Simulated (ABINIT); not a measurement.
## Al: geometry relaxation (part 1 of 3)

Al (2 atoms in the cell), computed with Kohn-Sham DFT of a periodic cell, PBEsol, PseudoDojo NC SR PBEsol v0.4 stringent, no spin polarisation (ABINIT 10.8.3).

The structure derives from a Materials Project entry.

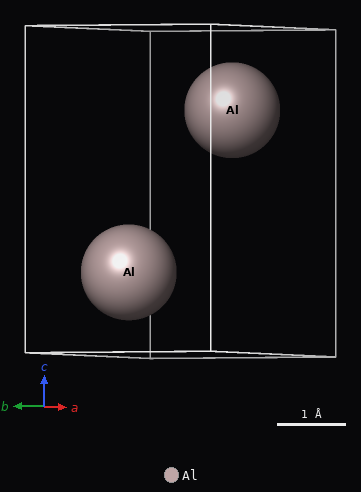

The starting structure (spheres-only view of the cell of the calculation, seen at an oblique angle). An atom can appear more than once, as a periodic image.

**The input**
```
pp_dirpath "./"
pseudos "Al.upf"

acell 5.3147703521 5.314770352 9.1970135896
rprim
     1.0000000000     0.0000000000     0.0000000000
    -0.5000000000     0.8660254038     0.0000000000
     0.0000000000     0.0000000000     1.0000000000
ntypat 1
znucl 13
natom 2
typat 1 1
chkprim 0
chksymtnons 0
tolsym 1.0e-6
xred
            1/3            2/3            1/4
            2/3            1/3            3/4

ecut 20.0
ecutsm 0.5

kptopt 1
ngkpt 8 8 4
nshiftk 1
shiftk 0.0 0.0 0.0

ixc -116133

nband 7
occopt 3
tsmear 0.05 eV

nstep 80
tolvrs 1.0e-12

iomode 3
prteig 0
prtebands 0
prtwf 0
prtden 0

ionmov 2
optcell 2
ntime 50
tolmxf 2.0e-5
dilatmx 1.08
```

Launch command:
```bash
abinit run.abi > log 2>&1
```

**Output**
```
.Version 10.8.3 of ABINIT
 Symmetries : space group P6_3/m m c (#194); Bravais hP (primitive hexag.)
================================================================================
 Values of the parameters that define the memory need of the present run
     intxc =       0    ionmov =       2      iscf =       7    lmnmax =       6
     lnmax =       6     mgfft =      40  mpssoang =       3    mqgrid =    3001
     natom =       2  nloc_mem =       1    nspden =       1   nspinor =       1
    nsppol =       1      nsym =      24    n1xccc =    2501    ntypat =       1
    occopt =       3   xclevel =       2
       mpw =        1220          nfft =       23040          nkpt =          30
================================================================================
================================================================================

--------------------------------------------------------------------------------
------------- Echo of variables that govern the present computation ------------
--------------------------------------------------------------------------------
 -outvars: echo values of preprocessed input variables --------
            acell      5.3147703521E+00  5.3147703520E+00  9.1970135896E+00 Bohr
              amu      2.69815390E+01
          chkprim           0
      chksymtnons           0
          dilatmx      1.08000000E+00
             ecut      2.00000000E+01 Hartree
           ecutsm      5.00000000E-01 Hartree
           ionmov           2
              ixc     -116133
         kptrlatt        8    0    0      0    8    0      0    0    4
          kptrlen      3.67880544E+01
            natom           2
            nband           7
            ngfft          24      24      40
             nkpt          30
            nstep          80
             nsym          24
            ntime          50
           ntypat           1
           occopt           3
          optcell           2
           prtden           0
        prtebands           0
           prteig           0
            prtwf           0
            rprim      1.0000000000E+00  0.0000000000E+00  0.0000000000E+00
                      -5.0000000000E-01  8.6602540380E-01  0.0000000000E+00
                       0.0000000000E+00  0.0000000000E+00  1.0000000000E+00
          spgroup         194
           tolmxf      2.00000000E-05
           tolsym      1.00000000E-06
           tolvrs      1.00000000E-12
           tsmear      1.83746611E-03 Hartree
            typat      1  1
           xangst      1.7639267559E-11  1.6237718532E+00  1.2167124992E+00
                       1.4062276748E+00  8.1188592659E-01  3.6501374975E+00
            xcart      3.3333384748E-11  3.0684840935E+00  2.2992533974E+00
                       2.6573851761E+00  1.5342420467E+00  6.8977601922E+00
             xred      3.3333333333E-01  6.6666666667E-01  2.5000000000E-01
                       6.6666666667E-01  3.3333333333E-01  7.5000000000E-01
            znucl       13.00000

================================================================================

 chkinp: Checking input parameters for consistency.

================================================================================
== DATASET  1 ==================================================================

--- !DatasetInfo
iteration_state: {dtset: 1, }
dimensions: {natom: 2, nkpt: 30, mband: 7, nsppol: 1, nspinor: 1, nspden: 1, mpw: 1220, }
cutoff_energies: {ecut:  20.0, pawecutdg:  -1.0, }
electrons: {nelect:   6.00000000E+00, charge:   0.00000000E+00, occopt:   3.00000000E+00, tsmear:   1.83746611E-03, }
meta: {optdriver: 0, ionmov: 2, optcell: 2, iscf: 7, paral_kgb: 0, }
...

 Real(R)+Recip(G) space primitive vectors, cartesian coordinates (Bohr,Bohr^-1):
 R(1)=  5.3147704  0.0000000  0.0000000  G(1)=  0.1881549  0.1086313  0.0000000
 R(2)= -2.6573852  4.6027261  0.0000000  G(2)=  0.0000000  0.2172625  0.0000000
 R(3)=  0.0000000  0.0000000  9.1970136  G(3)=  0.0000000  0.0000000  0.1087309
 Unit cell volume ucvol=  2.2498132E+02 bohr^3
 Angles (23,13,12)=  9.00000000E+01  9.00000000E+01  1.20000000E+02 degrees

 getcut: wavevector=  0.0000  0.0000  0.0000  ngfft=  24  24  40
         ecut(hartree)=     23.328   => boxcut(ratio)=   2.00037

--- Pseudopotential description ------------------------------------------------
- pspini: atom type   1  psp file is ./Al.upf
  13.00000   3.00000  180301                  znucl, zion, pspdat
12 -116133 2 -1 1876                          pspcod,pspxc,lmax,lloc,mmax
     nproj     2     2     2

   8.22111415E+00                                ecore*ucvol(ha*bohr**3)
--------------------------------------------------------------------------------

================================================================================

=== [ionmov= 2] Broyden-Fletcher-Goldfarb-Shanno method (forces)
================================================================================

--- Iteration: ( 1/50) Internal Cycle: (1/1)
--------------------------------------------------------------------------------

---SELF-CONSISTENT-FIELD CONVERGENCE--------------------------------------------

--- !BeginCycle
iteration_state: {dtset: 1, itime: 1, icycle: 1, }
solver: {iscf: 7, nstep: 80, nline: 4, wfoptalg: 0, }
tolerances: {tolvrs: 1.00E-12, }
...

     iter   Etot(hartree)      deltaE(h)  residm     vres2
 ETOT  1  -4.6324164888659    -4.632E+00 1.577E-02 1.660E+00
 ETOT  2  -4.6344202625532    -2.004E-03 9.533E-04 9.133E-02
 ETOT  3  -4.6344336514659    -1.339E-05 6.852E-04 1.985E-04
 ETOT  4  -4.6344336844835    -3.302E-08 2.060E-03 2.035E-06
 ETOT  5  -4.6344336848900    -4.066E-10 5.656E-03 1.328E-08
 ETOT  6  -4.6344336848923    -2.323E-12 1.688E-03 6.025E-11
 ETOT  7  -4.6344336848924    -9.770E-15 1.079E-03 9.138E-14

 At SCF step    7       vres2   =  9.14E-14 < tolvrs=  1.00E-12 =>converged.

 Cartesian components of stress tensor (hartree/bohr^3)
  sigma(1 1)=  1.14760772E-04  sigma(3 2)=  0.00000000E+00
  sigma(2 2)=  1.14760772E-04  sigma(3 1)=  0.00000000E+00
  sigma(3 3)= -2.87331032E-05  sigma(2 1)= -3.01108366E-15

--- !ResultsGS
iteration_state: {dtset: 1, itime: 1, icycle: 1, }
comment   : Summary of ground state results
lattice_vectors:
- [  5.3147704,   0.0000000,   0.0000000, ]
- [ -2.6573852,   4.6027261,   0.0000000, ]
- [  0.0000000,   0.0000000,   9.1970136, ]
lattice_lengths: [   5.31477,    5.31477,    9.19701, ]
lattice_angles: [ 90.000,  90.000, 120.000, ] # degrees, (23, 13, 12)
lattice_volume:   2.2498132E+02
convergence: {deltae: -9.770E-15, res2:  9.138E-14, residm:  1.079E-03, diffor: null, }
etotal    :  -4.63443368E+00
entropy   :   0.00000000E+00
fermie    :   2.75957295E-01
cartesian_stress_tensor: # hartree/bohr^3
- [  1.14760772E-04,  -3.01108366E-15,   0.00000000E+00, ]
- [ -3.01108366E-15,   1.14760772E-04,   0.00000000E+00, ]
- [  0.00000000E+00,   0.00000000E+00,  -2.87331032E-05, ]
pressure_GPa:  -1.9691E+00
xred      :
- [  3.3333E-01,   6.6667E-01,   2.5000E-01, Al]
- [  6.6667E-01,   3.3333E-01,   7.5000E-01, Al]
cartesian_forces: # hartree/bohr
- [  3.16646469E-30,   7.31263696E-30,  -0.00000000E+00, ]
- [ -3.16646469E-30,  -7.31263696E-30,  -0.00000000E+00, ]
force_length_stats: {min:   7.96876138E-30, max:   7.96876138E-30, mean:   7.96876138E-30, }
...

 Integrated electronic density in atomic spheres:
 ------------------------------------------------
 Atom  Sphere_radius  Integrated_density
    1        2.00000          0.88377412
    2        2.00000          0.88377412

---OUTPUT-----------------------------------------------------------------------

 Cartesian coordinates (xcart) [bohr]
  3.33333847476229E-11  3.06848409346338E+00  2.29925339740000E+00
  2.65738517606667E+00  1.53424204673169E+00  6.89776019220000E+00
 Reduced coordinates (xred)
  3.33333333333333E-01  6.66666666666667E-01  2.50000000000000E-01
  6.66666666666667E-01  3.33333333333333E-01  7.50000000000000E-01
 Cartesian forces (fcart) [Ha/bohr]; max,rms= 7.31264E-30 4.60077E-30 (free atoms)
  3.16646468799265E-30  7.31263695993980E-30 -0.00000000000000E+00
 -3.16646468799265E-30 -7.31263695993980E-30 -0.00000000000000E+00
 Gradient of E wrt nuclear positions in reduced coordinates (gred)
 -1.68290326447149E-29 -2.52435489670724E-29 -0.00000000000000E+00
  1.68290326447149E-29  2.52435489670724E-29  0.00000000000000E+00
 Scale of Primitive Cell (acell) [bohr]
  5.31477035210000E+00  5.31477035200000E+00  9.19701358960000E+00
 Real space primitive translations (rprimd) [bohr]
  5.31477035210000E+00  0.00000000000000E+00  0.00000000000000E+00
 -2.65738517600000E+00  4.60272614019507E+00  0.00000000000000E+00
  0.00000000000000E+00  0.00000000000000E+00  9.19701358960000E+00
 Unitary Cell Volume (ucvol) [Bohr^3]=  2.24981323481834E+02
 Angles (23,13,12)= [degrees]
  9.00000000000000E+01  9.00000000000000E+01  1.19999999999554E+02
 Lengths [Bohr]
  5.31477035210000E+00  5.31477035207162E+00  9.19701358960000E+00
 Stress tensor in cartesian coordinates (strten) [Ha/bohr^3]
  1.14760771743950E-04 -3.01108366050812E-15  0.00000000000000E+00
 -3.01108366050812E-15  1.14760771744419E-04  0.00000000000000E+00
  0.00000000000000E+00  0.00000000000000E+00 -2.87331031816062E-05
 Total energy (etotal) [Ha]= -4.63443368489236E+00

--- Iteration: ( 2/50) Internal Cycle: (1/1)
--------------------------------------------------------------------------------

---SELF-CONSISTENT-FIELD CONVERGENCE--------------------------------------------

--- !BeginCycle
iteration_state: {dtset: 1, itime: 2, icycle: 1, }
solver: {iscf: 7, nstep: 80, nline: 4, wfoptalg: 0, }
tolerances: {tolvrs: 1.00E-12, }
...

     iter   Etot(hartree)      deltaE(h)  residm     vres2
 ETOT  1  -4.6346105114496    -4.635E+00 8.101E-03 4.409E-03
 ETOT  2  -4.6346122531980    -1.742E-06 2.032E-04 2.809E-05
 ETOT  3  -4.6346122604614    -7.263E-09 2.920E-04 4.402E-07
 ETOT  4  -4.6346122605345    -7.315E-11 4.179E-05 9.592E-10
 ETOT  5  -4.6346122605347    -1.457E-13 6.034E-05 3.825E-12
 ETOT  6  -4.6346122605347    -2.665E-14 1.785E-05 1.301E-14

 At SCF step    6       vres2   =  1.30E-14 < tolvrs=  1.00E-12 =>converged.

 Cartesian components of stress tensor (hartree/bohr^3)
  sigma(1 1)=  1.03693648E-04  sigma(3 2)=  0.00000000E+00
  sigma(2 2)=  1.03693648E-04  sigma(3 1)=  0.00000000E+00
  sigma(3 3)= -5.75004594E-05  sigma(2 1)= -2.91234592E-15

--- !ResultsGS
iteration_state: {dtset: 1, itime: 2, icycle: 1, }
comment   : Summary of ground state results
lattice_vectors:
- [  5.2964725,   0.0000000,   0.0000000, ]
- [ -2.6482363,   4.5868798,   0.0000000, ]
- [  0.0000000,   0.0000000,   9.2049414, ]
lattice_lengths: [   5.29647,    5.29647,    9.20494, ]
lattice_angles: [ 90.000,  90.000, 120.000, ] # degrees, (23, 13, 12)
lattice_volume:   2.2362745E+02
convergence: {deltae: -2.665E-14, res2:  1.301E-14, residm:  1.785E-05, diffor: null, }
etotal    :  -4.63461226E+00
entropy   :   0.00000000E+00
fermie    :   2.78351643E-01
cartesian_stress_tensor: # hartree/bohr^3
- [  1.03693648E-04,  -2.91234592E-15,   0.00000000E+00, ]
- [ -2.91234592E-15,   1.03693648E-04,   0.00000000E+00, ]
- [  0.00000000E+00,   0.00000000E+00,  -5.75004594E-05, ]
pressure_GPa:  -1.4699E+00
xred      :
- [  3.3333E-01,   6.6667E-01,   2.5000E-01, Al]
- [  6.6667E-01,   3.3333E-01,   7.5000E-01, Al]
cartesian_forces: # hartree/bohr
- [ -1.58870196E-30,   2.75171252E-30,  -0.00000000E+00, ]
- [  1.58870196E-30,  -2.75171252E-30,  -0.00000000E+00, ]
force_length_stats: {min:   3.17740393E-30, max:   3.17740393E-30, mean:   3.17740393E-30, }
...

 Integrated electronic density in atomic spheres:
 ------------------------------------------------
 Atom  Sphere_radius  Integrated_density
    1        2.00000          0.88473148
    2        2.00000          0.88473148

---OUTPUT-----------------------------------------------------------------------

 Cartesian coordinates (xcart) [bohr]
  3.32183649651166E-11  3.05791984538386E+00  2.30123533795324E+00
  2.64823626885786E+00  1.52895992269193E+00  6.90370601385973E+00
 Reduced coordinates (xred)
  3.33333333333333E-01  6.66666666666667E-01  2.50000000000000E-01
  6.66666666666667E-01  3.33333333333333E-01  7.50000000000000E-01
 Cartesian forces (fcart) [Ha/bohr]; max,rms= 2.75171E-30 1.83448E-30 (free atoms)
 -1.58870196389978E-30  2.75171251957847E-30 -0.00000000000000E+00
  1.58870196389978E-30 -2.75171251957847E-30 -0.00000000000000E+00
 Gradient of E wrt nuclear positions in reduced coordinates (gred)
  8.41451632235746E-30 -1.68290326447149E-29 -0.00000000000000E+00
 -8.41451632235746E-30  1.68290326447149E-29 -0.00000000000000E+00
 Scale of Primitive Cell (acell) [bohr]
  5.29647253768250E+00  5.29647253765422E+00  9.20494135181298E+00
 Real space primitive translations (rprimd) [bohr]
  5.29647253768250E+00  0.00000000000000E+00  0.00000000000000E+00
 -2.64823626879142E+00  4.58687976807579E+00  0.00000000000000E+00
  0.00000000000000E+00  0.00000000000000E+00  9.20494135181298E+00
 Unitary Cell Volume (ucvol) [Bohr^3]=  2.23627447670426E+02
 Angles (23,13,12)= [degrees]
  9.00000000000000E+01  9.00000000000000E+01  1.19999999999554E+02
 Lengths [Bohr]
  5.29647253768250E+00  5.29647253765422E+00  9.20494135181298E+00
 Stress tensor in cartesian coordinates (strten) [Ha/bohr^3]
  1.03693648020884E-04 -2.91234591785039E-15  0.00000000000000E+00
 -2.91234591785039E-15  1.03693648021338E-04  0.00000000000000E+00
  0.00000000000000E+00  0.00000000000000E+00 -5.75004593573645E-05
 Total energy (etotal) [Ha]= -4.63461226053469E+00

 Difference of energy with previous step (new-old):
           Absolute (Ha)=-1.78576E-04
           Relative     =-3.85316E-05

--- Iteration: ( 3/50) Internal Cycle: (1/1)
--------------------------------------------------------------------------------

---SELF-CONSISTENT-FIELD CONVERGENCE--------------------------------------------

--- !BeginCycle
iteration_state: {dtset: 1, itime: 3, icycle: 1, }
solver: {iscf: 7, nstep: 80, nline: 4, wfoptalg: 0, }
tolerances: {tolvrs: 1.00E-12, }
...

     iter   Etot(hartree)      deltaE(h)  residm     vres2
 ETOT  1  -4.6273973214719    -4.627E+00 9.299E-02 2.310E+00
 ETOT  2  -4.6281271666231    -7.298E-04 4.009E-02 1.358E-02
 ETOT  3  -4.6281309115512    -3.745E-06 4.728E-03 3.717E-05
 ETOT  4  -4.6281309193733    -7.822E-09 6.963E-02 2.892E-07
 ETOT  5  -4.6281309194383    -6.502E-11 5.782E-03 8.823E-10
 ETOT  6  -4.6281309194386    -2.283E-13 1.741E-03 4.792E-12
 ETOT  7  -4.6281309194386     8.882E-16 3.179E-04 1.883E-14
```
